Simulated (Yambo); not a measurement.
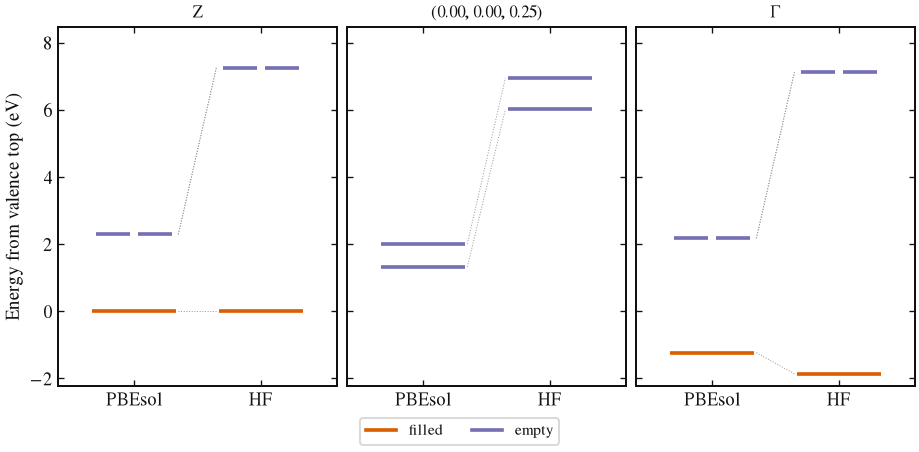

Levels at Z, (0.00, 0.00, 0.25) and Γ in PBEsol and in HF, each set counted from its own valence top. Only the states that were corrected are drawn, so degenerate partners can be missing. In reduced coordinates of the cell that was run, Z is (0.5, 0.5, 0.5).

System: WS2, space group R3m, 3 atoms in the primitive cell; a = 3.158 Å, c = 18.490 Å (hexagonal axes). Starting point: PBEsol, PseudoDojo 0.4.1 SR PBEsol standard, no spin polarisation, no spin-orbit coupling, 4×4×4 k mesh, 1007 eV cutoff, fixed occupations (Yambo 5.3.0). Many-body step: HF with cutoff of exchange and Vxc 74 Ry.

Question: What does HF do to the gap?

Answer: Over the k points that were corrected, the smallest gap goes from 1.32 eV in PBEsol (Z to (0.00, 0.00, 0.25)) to 6.01 eV in HF (Z to (0.00, 0.00, 0.25)), a change of +4.69 eV (+354 %).

Question: Is the correction a rigid shift of the empty levels?

Answer: Counted from the valence top, the lowest empty level moves by +4.96 eV at Z, +4.69 eV at (0.00, 0.00, 0.25) and +4.95 eV at Γ: a spread of 0.27 eV on a mean of 4.87 eV, so one scissor shift describes this level well. Only two empty levels a point were corrected, so a higher one could drop under them. The top filled level also moves against the valence top, by −0.98 eV at (0.00, 0.00, 0.25).

```
           k point  PBEsol direct gap (eV)  HF direct gap (eV)
                 Z                    2.29                7.25
(0.00, 0.00, 0.25)                    2.95                8.61
                 Γ                    3.41                8.98
```

Hartree-Fock has no screening and overstates gaps by far. The k mesh is coarse (spacing up to 0.58 Å⁻¹), so the values aren't converged. This k mesh misses the band edges, so its gaps are larger than the crystal's. Spin-orbit coupling is left out, which matters for W.

The Yambo run behind this (3 atoms in its input) took 11 s (wall time) on one thread of Arm Neoverse V1. The host was shared with other jobs, which can slow a run. The ground-state run before it isn't counted.
